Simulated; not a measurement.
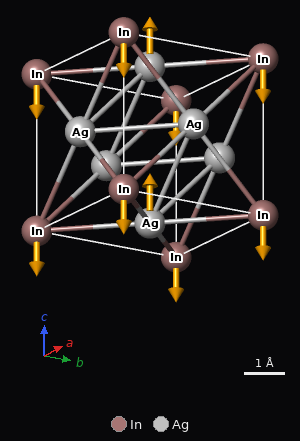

One vibrational mode of a crystal of InAg3 at the zone centre. The orange arrows give the relative displacements of the atoms. A ball-and-stick model of the cell of the calculation, seen from a free direction.

Computed with an electronic-structure code, DFT PBEsol, scalar-relativistic, plane waves, PAW. Set-up: plane-wave cutoff 420 eV; k-point mesh 10 × 10 × 10; occupations fermi dirac; smearing width 0.15 eV; no spin polarisation.

The frequencies depend somewhat on the k-mesh and the smearing.

### Describe the mode and give its frequency.

This is the T₁u mode (triply degenerate; one member of the set is drawn) at 103 cm⁻¹, optical level 2 of 3, counted from below, infrared-active by symmetry. All motion is along c; the kinetic energy is shared as Ag 54 %, In 46 %. In this calculation the crystal has no gap, so free carriers would screen its infrared response.

Run time: a run of the PBEsol phonon calculation behind this took 4.7 min (wall time) on one thread of Arm Neoverse V1, with a peak memory of 2 GiB. The host was shared, and the program was a development build.
